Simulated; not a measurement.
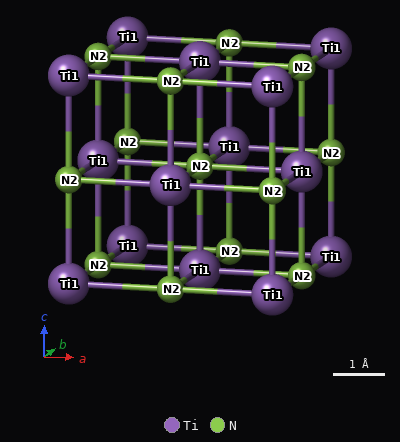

**Figure 1.** The structure as given in the input (ball-and-stick view of the cell 4 times as large as that of the calculation, set on its symmetry axes, seen slightly off an axis; atoms are numbered from 1 in the order of the input). Near neighbours in the crystal (not all of them lie inside the picture): Ti has 6 N at 2.10 Å; N has 6 Ti at 2.10 Å.

Elastic-constant calculation, with input and output: TiN

The run: elastic-constant calculation of TiN (2 atoms in the cell). Method and program: DFT, PBEsol, PAW with the program's default frozen-core files, scalar-relativistic; elastic constants from stresses of strained cells, no spin polarisation.

The structure derives from an entry of the Crystallography Open Database. It belongs to a series of runs on one base structure; here: PAW files in place of LAPW. Figures and captions count atoms from 1; the log counts them from 0 in places.

**Output**
```
Engine: dft, aarch64-unknown-linux-gnu
Pseudopotentials: kind: paw
Pseudopotential: Ti, paw, valence charge 12, recommended cutoff 420 eV (normal), Ti.paw
Pseudopotential: N, paw, valence charge 5, recommended cutoff 420 eV (normal), N.paw
Functional definition: PBEsol
  exchange = pbesol_x
  correlation = pbesol_c
Crystal: 2 atoms, lattice volume = 18.583 Å³
Basis set: ecut = 420 eV, 339 PW (Γ), exchange–correlation on 40×40×40 points (8 copies of the dense FFT grid, shifted against one another)
Bands: 13, of which v1, the nominal top of the filled ones, is band 9 counted from 1 (8 counted from 0)
Symmetry: 48 space group operations
Space group: Fm-3m (ITA 225), of the structure as read, at distance tolerance 2.6e-5 Å
k-points: 195 of 5832
Non-local potential: Ti, projectors of the file, l = 0: 3, l = 1: 2, l = 2: 3, l = 3: 1
Non-local potential: N, projectors of the file, l = 0: 2, l = 1: 2, l = 2: 1
PAW form: soft (Blöchl's): semilocal exchange-correlation on the pseudo side does not see the compensation charge
PAW frozen core: Ti, regenerated for the run's functional, and the local potential with it (the file was generated under x = pbe(κ = 0.804, μ = 0.2195149727645171), c = pbe(β = 0.06672455060314922))
PAW frozen core: N, regenerated for the run's functional, and the local potential with it (the file was generated under x = pbe(κ = 0.804, μ = 0.2195149727645171), c = pbe(β = 0.06672455060314922))
PAW one-centre angular grid: Ti, 590 points (default); XC on 64 Gauss nodes
PAW one-centre angular grid: N, 110 points (default); XC on 64 Gauss nodes
Initial density: superposition of atomic densities (neutral atoms: chi_scale 0, normalization atom), corrected by the library's trained network
Initial wavefunctions: pseudopotential atomic-orbital guess
Functional: x = pbesol(κ = 0.804, μ = 0.12345679012345678), c = pbesol(β = 0.046)
SCF iter   1: F=—  HF=-2856.245308 eV  |F-HF|=—  |Δ(HF+E_count)|=         —  Δρ=1.34e-2  dr2=3.15e-2  ethr=1.77e-3  ⟨swp⟩=4.9  Hψ=27385  notcnv=0
automatic band count: the SCF goes on with 17 bands, as 13 were too few: the levels above may hold too much charge
preconditioner: auto → none  [metal: Δε(μ)=0.044 eV  Ē_g=14.932 eV  σ=0.100 eV  W_gap=0.11  n_scr=8 (ndim 8)  ℏωp=25.8 eV  f_vac=0.000  D(μ)=0.82/eV (n_scr^D=8)  sad-step TF]
SCF iter   2: F=—  HF=-2856.239966 eV  |F-HF|=—  |Δ(HF+E_count)|=   5.34e-3  Δρ=8.59e-3  dr2=1.46e-2  ethr=1.85e-4  ⟨swp⟩=1.1  Hψ=4900  notcnv=0
SCF iter   3: F=—  HF=-2856.236770 eV  |F-HF|=—  |Δ(HF+E_count)|=   3.20e-3  Δρ=9.63e-4  dr2=2.04e-4  ethr=8.58e-5  ⟨swp⟩=1.4  Hψ=3270  notcnv=0  defer=1
SCF iter   4: F=—  HF=-2856.236720 eV  |F-HF|=—  |Δ(HF+E_count)|=   5.06e-5  Δρ=1.12e-4  dr2=2.65e-6  ethr=1.20e-6  ⟨swp⟩=1.1  Hψ=3135  notcnv=0  defer=1
SCF iter   5: F=—  HF=-2856.236723 eV  |F-HF|=—  |Δ(HF+E_count)|=   3.34e-6  Δρ=1.37e-5  dr2=2.54e-8  ethr=1.56e-8  ⟨swp⟩=2.0  Hψ=3557  notcnv=0  defer=1
SCF iter   6: F=—  HF=-2856.236722 eV  |F-HF|=—  |Δ(HF+E_count)|=   1.03e-6  Δρ=1.40e-6  dr2=2.44e-10  ethr=1.49e-10  ⟨swp⟩=2.0  Hψ=3966  notcnv=0  defer=1
SCF iter   7: F=—  HF=-2856.236722 eV  |F-HF|=—  |Δ(HF+E_count)|=  7.00e-11  Δρ=1.97e-7  dr2=5.08e-12  ethr=1.44e-12  ⟨swp⟩=2.3  Hψ=3838  notcnv=0  defer=1
SCF iter   8: F=-2856.236722 eV  HF=-2856.236722 eV  |F-HF|=0.00e0  |Δ(HF+E_count)|=  9.09e-13  Δρ=6.89e-9  dr2=4.65e-15  ethr=1.00e-12  ⟨swp⟩=5.6  Hψ=12464  notcnv=0
SCF 1 converged in 8 iterations: F = -2856.236722 eV  dr2 = 4.65e-15
  greatest PAW one-centre occupation: 0.999 electrons in one spin orbital (limit 2), on the Ti atom at site 0 (counted from 0), in its partial waves of l = 0
Crystal: 2 atoms, lattice volume = 18.490 Å³
Bands: 17, of which v1, the nominal top of the filled ones, is band 9 counted from 1 (8 counted from 0)
Symmetry: 16 space group operations
k-points: 480 of 5832
Initial density: handed on by an earlier stage of this run
Initial wavefunctions: those handed on with the density
iter 1 solved again at ethr=2.02e-6 eV; its pass at ethr=3.10e-3 eV (dr2=3.43e-4 eV) is discarded
SCF iter   1: F=—  HF=-2856.235897 eV  |F-HF|=—  |Δ(HF+E_count)|=         —  Δρ=1.56e-3  dr2=3.79e-4  ethr=2.02e-6  ⟨swp⟩=2.2  Hψ=44010  notcnv=0  defer=30
preconditioner: auto → none  [metal: Δε(μ)=0.017 eV  Ē_g=15.040 eV  σ=0.100 eV  W_gap=0.04  n_scr=8 (ndim 8)  ℏωp=25.9 eV  f_vac=0.000  D(μ)=0.81/eV (n_scr^D=8)]
SCF iter   2: F=—  HF=-2856.235804 eV  |F-HF|=—  |Δ(HF+E_count)|=   9.33e-5  Δρ=6.24e-4  dr2=6.73e-5  ethr=2.02e-6  ⟨swp⟩=1.0  Hψ=7628  notcnv=0  defer=30
SCF iter   3: F=—  HF=-2856.235790 eV  |F-HF|=—  |Δ(HF+E_count)|=   1.44e-5  Δρ=7.97e-5  dr2=1.33e-6  ethr=3.96e-7  ⟨swp⟩=1.0  Hψ=7661  notcnv=0  defer=30
SCF iter   4: F=—  HF=-2856.235786 eV  |F-HF|=—  |Δ(HF+E_count)|=   3.45e-6  Δρ=1.47e-5  dr2=3.61e-8  ethr=7.81e-9  ⟨swp⟩=1.1  Hψ=7725  notcnv=0  defer=30
SCF iter   5: F=—  HF=-2856.235786 eV  |F-HF|=—  |Δ(HF+E_count)|=   9.33e-9  Δρ=2.30e-6  dr2=3.64e-10  ethr=2.12e-10  ⟨swp⟩=2.7  Hψ=11690  notcnv=0  defer=30
SCF iter   6: F=—  HF=-2856.235786 eV  |F-HF|=—  |Δ(HF+E_count)|=  1.96e-11  Δρ=2.34e-7  dr2=3.20e-12  ethr=2.14e-12  ⟨swp⟩=2.1  Hψ=8977  notcnv=0  defer=30
SCF iter   7: F=-2856.235786 eV  HF=-2856.235786 eV  |F-HF|=9.09e-13  |Δ(HF+E_count)|=  1.82e-12  Δρ=1.78e-8  dr2=4.11e-14  ethr=1.00e-12  ⟨swp⟩=4.0  Hψ=20899  notcnv=0
SCF 2 converged in 7 iterations: F = -2856.235786 eV  dr2 = 4.11e-14
Crystal: 2 atoms, lattice volume = 18.676 Å³
iter 1 solved again at ethr=8.12e-10 eV; its pass at ethr=3.10e-3 eV (dr2=1.38e-7 eV) is discarded
SCF iter   1: F=—  HF=-2856.235821 eV  |F-HF|=—  |Δ(HF+E_count)|=         —  Δρ=4.78e-5  dr2=2.19e-7  ethr=8.12e-10  ⟨swp⟩=2.3  Hψ=42322  notcnv=0  defer=48
preconditioner: auto → none  [metal: Δε(μ)=0.020 eV  Ē_g=14.918 eV  σ=0.100 eV  W_gap=0.05  n_scr=8 (ndim 8)  ℏωp=25.8 eV  f_vac=0.000  D(μ)=0.83/eV (n_scr^D=8)]
SCF iter   2: F=—  HF=-2856.235823 eV  |F-HF|=—  |Δ(HF+E_count)|=   2.62e-6  Δρ=2.14e-5  dr2=4.22e-8  ethr=8.12e-10  ⟨swp⟩=2.3  Hψ=9892  notcnv=0  defer=48
SCF iter   3: F=—  HF=-2856.235823 eV  |F-HF|=—  |Δ(HF+E_count)|=   2.77e-8  Δρ=3.23e-6  dr2=9.68e-10  ethr=2.48e-10  ⟨swp⟩=1.0  Hψ=7699  notcnv=0  defer=48
SCF iter   4: F=—  HF=-2856.235823 eV  |F-HF|=—  |Δ(HF+E_count)|=  7.53e-10  Δρ=3.42e-7  dr2=1.93e-11  ethr=5.69e-12  ⟨swp⟩=1.0  Hψ=7686  notcnv=0  defer=48
SCF iter   5: F=—  HF=-2856.235823 eV  |F-HF|=—  |Δ(HF+E_count)|=  4.55e-13  Δρ=7.64e-8  dr2=3.21e-13  ethr=1.14e-13 (applied; sched 1.00e-12)  ⟨swp⟩=2.0  Hψ=8805  notcnv=0  defer=511
SCF iter   6: F=-2856.235823 eV  HF=-2856.235823 eV  |F-HF|=4.55e-13  |Δ(HF+E_count)|=  9.09e-13  Δρ=7.34e-9  dr2=1.64e-15  ethr=1.00e-12  ⟨swp⟩=3.8  Hψ=19354  notcnv=0
SCF 3 converged in 6 iterations: F = -2856.235823 eV  dr2 = 1.64e-15
Symmetry: 8 space group operations
k-points: 865 of 5832
iter 1 solved again at ethr=4.42e-8 eV; its pass at ethr=3.10e-3 eV (dr2=7.52e-6 eV) is discarded
SCF iter   1: F=—  HF=-2856.236486 eV  |F-HF|=—  |Δ(HF+E_count)|=         —  Δρ=2.49e-4  dr2=7.61e-6  ethr=4.42e-8  ⟨swp⟩=2.0  Hψ=79633  notcnv=0  defer=158
preconditioner: auto → none  [metal: Δε(μ)=0.005 eV  Ē_g=14.976 eV  σ=0.100 eV  W_gap=0.01  n_scr=8 (ndim 8)  ℏωp=25.8 eV  f_vac=0.000  D(μ)=0.82/eV (n_scr^D=8)]
SCF iter   2: F=—  HF=-2856.236487 eV  |F-HF|=—  |Δ(HF+E_count)|=   6.97e-7  Δρ=9.91e-5  dr2=8.06e-7  ethr=4.42e-8  ⟨swp⟩=1.6  Hψ=16059  notcnv=0  defer=158
SCF iter   3: F=—  HF=-2856.236486 eV  |F-HF|=—  |Δ(HF+E_count)|=   8.08e-7  Δρ=1.76e-5  dr2=9.49e-9  ethr=4.74e-9  ⟨swp⟩=2.1  Hψ=16960  notcnv=0  defer=158
SCF iter   4: F=—  HF=-2856.236486 eV  |F-HF|=—  |Δ(HF+E_count)|=   3.04e-9  Δρ=1.23e-6  dr2=7.48e-11  ethr=5.58e-11  ⟨swp⟩=1.2  Hψ=14158  notcnv=0  defer=158
SCF iter   5: F=—  HF=-2856.236486 eV  |F-HF|=—  |Δ(HF+E_count)|=  3.64e-12  Δρ=5.72e-8  dr2=3.37e-13  ethr=4.40e-13 (applied; sched 1.00e-12)  ⟨swp⟩=2.1  Hψ=17610  notcnv=0  defer=707
SCF iter   6: F=-2856.236486 eV  HF=-2856.236486 eV  |F-HF|=4.55e-13  |Δ(HF+E_count)|=  4.55e-13  Δρ=1.16e-8  dr2=9.93e-15  ethr=1.00e-12  ⟨swp⟩=4.0  Hψ=36389  notcnv=0
SCF 4 converged in 6 iterations: F = -2856.236486 eV  dr2 = 9.93e-15
iter 1 solved again at ethr=4.64e-11 eV; its pass at ethr=3.10e-3 eV (dr2=7.88e-9 eV) is discarded
SCF iter   1: F=—  HF=-2856.236483 eV  |F-HF|=—  |Δ(HF+E_count)|=         —  Δρ=7.76e-6  dr2=4.67e-9  ethr=4.64e-11  ⟨swp⟩=2.7  Hψ=76967  notcnv=0  defer=136
preconditioner: auto → none  [metal: Δε(μ)=0.005 eV  Ē_g=14.977 eV  σ=0.100 eV  W_gap=0.01  n_scr=8 (ndim 8)  ℏωp=25.8 eV  f_vac=0.000  D(μ)=0.82/eV (n_scr^D=8)]
SCF iter   2: F=—  HF=-2856.236486 eV  |F-HF|=—  |Δ(HF+E_count)|=   2.45e-6  Δρ=3.50e-6  dr2=7.62e-10  ethr=2.75e-11  ⟨swp⟩=2.6  Hψ=21298  notcnv=0  defer=136
SCF iter   3: F=—  HF=-2856.236486 eV  |F-HF|=—  |Δ(HF+E_count)|=  1.01e-10  Δρ=4.65e-7  dr2=1.87e-11  ethr=4.48e-12  ⟨swp⟩=1.0  Hψ=13728  notcnv=0  defer=136
SCF iter   4: F=—  HF=-2856.236486 eV  |F-HF|=—  |Δ(HF+E_count)|=    0.00e0  Δρ=8.72e-8  dr2=1.05e-12  ethr=1.10e-13 (applied; sched 1.00e-12)  ⟨swp⟩=1.5  Hψ=15368  notcnv=0  defer=958
SCF iter   5: F=-2856.236486 eV  HF=-2856.236486 eV  |F-HF|=0.00e0  |Δ(HF+E_count)|=  1.36e-12  Δρ=1.85e-8  dr2=5.22e-14  ethr=1.00e-12  ⟨swp⟩=3.8  Hψ=34958  notcnv=0
SCF 5 converged in 5 iterations: F = -2856.236486 eV  dr2 = 5.22e-14
SCF converged after 8 iterations
Free energy (F): -2856.236722 eV
Harris-Foulkes:  -2856.236722 eV  (|F-HF|=0.00e0)
Internal energy: -2856.209791 eV  (E = F + TS)
E sigma→0 (E₀):  -2856.223256 eV
Entropy (-TS):   -0.026931 eV (-13.466 meV/atom)
Fermi energy:    17.506631 eV
--- Per-component energies (eV) ---
  E_band       = -84.556964
  E_kinetic    = 407.260597
  E_local      = -769.966862  (includes V_loc(G=0)·N_el)
  E_nonlocal   = 52.643848
  E_hartree    = 307.583775
  E_xc         = -158.906133
  E_vxc        = -201.149156  (∫ρ·V_xc dr)
  E_paw        = -1144.252344  (= ΣΔE_a)
  E_vpaw       = -188.513094  (= ΣTr[D̂ρ^β])
  E_aug_tail   = 0.000152  (compensation charges beyond the density's cutoff)
  E_ewald      = -1550.740307
  E_core_change = 0.167483  (= ΣΔE_core)
  E_smearing   = -0.026931  (= −TS)
  E_closure    = 0.000000  (closes the sum)
  Σ components = -2856.236722   (vs F -2856.236722, Δ=0.00e0)
--- Forces (eV/Å), atoms counted from 1 ---
  atom   1  Ti    -0.00000000     0.00000000    -0.00000000
  atom   2  N      0.00000000    -0.00000000    -0.00000000
  max |Σ_I F_I| component: 6.44e-30 eV/Å
--- Stress (GPa, compression-positive) ---
       -0.000330       0.000000       0.000000
       -0.000000      -0.000330      -0.000000
        0.000000       0.000000      -0.000330
  P = ⅓ Tr σ = -0.0003 GPa (-0.003 kbar)
--- Band table (eV; the first three rows and the last of 195) ---
  k-point 0: bands = ["-40.0203", "-16.0901", "-16.0901", "-16.0901", "0.2902", "15.4523", "15.4523", "15.4523", "16.8622", "16.8622", "16.8622", "18.1221", "18.1221", "23.1790", "30.6286", "37.4946", "37.4946"]
  k-point 1: bands = ["-40.0170", "-16.1134", "-16.0920", "-16.0920", "0.3547", "15.0712", "15.1654", "15.1654", "16.9633", "16.9633", "17.0683", "18.4143", "18.4143", "23.3465", "30.6925", "37.4042", "37.4136"]
  k-point 2: bands = ["-40.0073", "-16.1801", "-16.0973", "-16.0973", "0.5431", "14.2630", "14.5735", "14.5735", "17.1757", "17.1757", "17.4083", "19.1050", "19.1050", "23.7926", "30.8103", "37.1339", "37.1339"]
  k-point 194: bands = ["-39.8710", "-16.5416", "-16.4769", "-16.3450", "2.2280", "11.8292", "12.0553", "12.0694", "18.0554", "18.8630", "20.0505", "20.8223", "21.5650", "29.5746", "29.9984", "30.7941", "34.5187"]
--- Elastic constants: 2 strain directions × 2 members + reference (group order 48) ---
  dense FFT box of the reference and of every strained cell: 20×20×20
  strains applied: 11, 23; error gains: componentwise 1.00 (the most a stress slope's error grows in a printed constant), spectral 1.73 (1 for all six strains in a standard setting)
  C = ∂σ_k/∂η_j (tension-positive GPa; Voigt order 11 22 33 23 13 12):
       641.418    128.654    128.654     -0.000     -0.000     -0.000
       128.654    641.418    128.654      0.000     -0.000      0.000
       128.654    128.654    641.418      0.000      0.000      0.000
         0.000     -0.000     -0.000    169.902      0.000     -0.000
         0.000     -0.000      0.000     -0.000    169.902      0.000
         0.000     -0.000     -0.000     -0.000      0.000    169.902
  reference stress σ⁰ (GPa):      0.000      0.000      0.000      0.000     -0.000      0.000
  C* (energy form; C + prestress term) asymmetry max|C*_kj − C*_jk| = 5.684e-14 GPa — a small one proves nothing (zero by symmetry where the batch's group is 432, −43m or m−3m); a large one is finite-difference/SCF noise where every solve meets its electron count
  moduli (Voigt/Reuss/Hill, GPa): K = 299.58/299.58/299.58   G = 204.49/196.40/200.45   E = 491.68   ν = 0.226
  mechanically stable: yes (min eigenvalue of sym C = 169.90 GPa)
  strain η (Voigt 11):  stress-route row diagonal C_11 = 641.42 GPa, energy-path curvature d²(F+E_count+ΔE)/dδ²/Ω₀ = 641.20 GPa
         δ    σ_11 (GPa)             F (eV)   n_scf  n_hpsi   n_pw
    -5.000e-3      -3.3043       -2856.2357862       7  115156    375   relax 0 steps, max|allowed force component| 2.88e-29 eV/Å
     5.000e-3       3.1099       -2856.2358233       6  102292    378   relax 0 steps, max|allowed force component| 3.60e-30 eV/Å
  strain η (Voigt 23):  stress-route row diagonal C_44 = 169.90 GPa, energy-path curvature d²(F+E_count+ΔE)/dδ²/Ω₀ = 169.80 GPa
         δ    σ_23 (GPa)             F (eV)   n_scf  n_hpsi   n_pw
    -5.000e-3      -0.8495       -2856.2364857       6  192641    375   relax 0 steps, max|allowed force component| 2.23e-29 eV/Å
     5.000e-3       0.8495       -2856.2364857       5  174099    375   relax 0 steps, max|allowed force component| 1.53e-29 eV/Å
```

**File elastic.tsv**
```
# convention: tension-positive GPa; Voigt order 11 22 33 23 13 12; engineering shear strains; stresses and constants hold the Pulay correction, whose part of sigma0, of c and of each member's stress the lines and columns named pulay_correction_..._gpa give (of
# sigma0_gpa = 3.3012854276e-4 3.3012854277e-4 3.3012854277e-4 1.8528889464e-16 -1.8528889464e-16 3.7057778929e-16
# pulay_correction_sigma0_gpa = -5.0449212441e-1 -5.0449212441e-1 -5.0449212441e-1 1.8094618618e-19 -5.4283855853e-19 -1.6285156756e-18
# c_energy_asymmetry_gpa = 5.6843418861e-14
# group_order = 48
# error_gain_componentwise = 1.0000000000e0	error_gain_spectral = 1.7320508076e0
# k_voigt_gpa = 2.9957520352e2	k_reuss_gpa = 2.9957520352e2	k_hill_gpa = 2.9957520352e2
# g_voigt_gpa = 2.0449421847e2	g_reuss_gpa = 1.9640142056e2	g_hill_gpa = 2.0044781951e2
# youngs_gpa = 4.9168106883e2	poisson = 2.2645651629e-1
# min_eigenvalue_gpa = 1.6990228143e2	stable = true
# k	c_k1_gpa	c_k2_gpa	c_k3_gpa	c_k4_gpa	c_k5_gpa	c_k6_gpa	c_energy_k1_gpa	c_energy_k2_gpa	c_energy_k3_gpa	c_energy_k4_gpa	c_energy_k5_gpa	c_energy_k6_gpa	pulay_correction_c_k1_gpa	pulay_correction_c_k2_gpa	pulay_correction_c_k3_gpa	pulay_correction_c_k4_gpa	pu
```

The run was set up as follows.

**Input**
```yaml
crystal:
  lattice:
    - [0.0, 2.10229553828, 2.10229553828]
    - [2.10229553828, 0.0, 2.10229553828]
    - [2.10229553828, 2.10229553828, 0.0]
  atoms:
    - { symbol: Ti, position: [0.0, 0.0, 0.0] }
    - { symbol: "N", position: [0.5, 0.5, 0.5] }
kpoints:
  mp_grid: { grid: [18, 18, 18] }
scf:
  occupations: { method: fermi_dirac, width: 0.1 }
hamiltonian:
  xc: pbesol
  pseudopotentials: { kind: paw }
elastic:
  mode: relaxed_ion
  stencil: two_point
  amplitude: 0.005
```

Launched with:
```bash
dft run input.yaml --threads 1 --pin off --max-ram 2560MiB --backend cpu --events-out ev --progress --plain --runs-dir out
```

**Summary**

| quantity | value |
| --- | --- |
| outcome | converged |
| space group (tolerance 0.01 Å) | Fm-3m (225) |
| electrons treated | 17 |
| free energy | −2856.2367 eV |
| Fermi energy | 17.507 eV |
| pressure | 0.00 GPa |
| largest force (length of the vector) | under 0.001 eV/Å |
| hardware | 1 thread of Arm Neoverse V1, 24 GiB of memory available, shared host |
| wall time | 46 s |
| peak memory | 0.54 GiB |

The cell holds an odd number of electrons but the run has no spin polarisation.
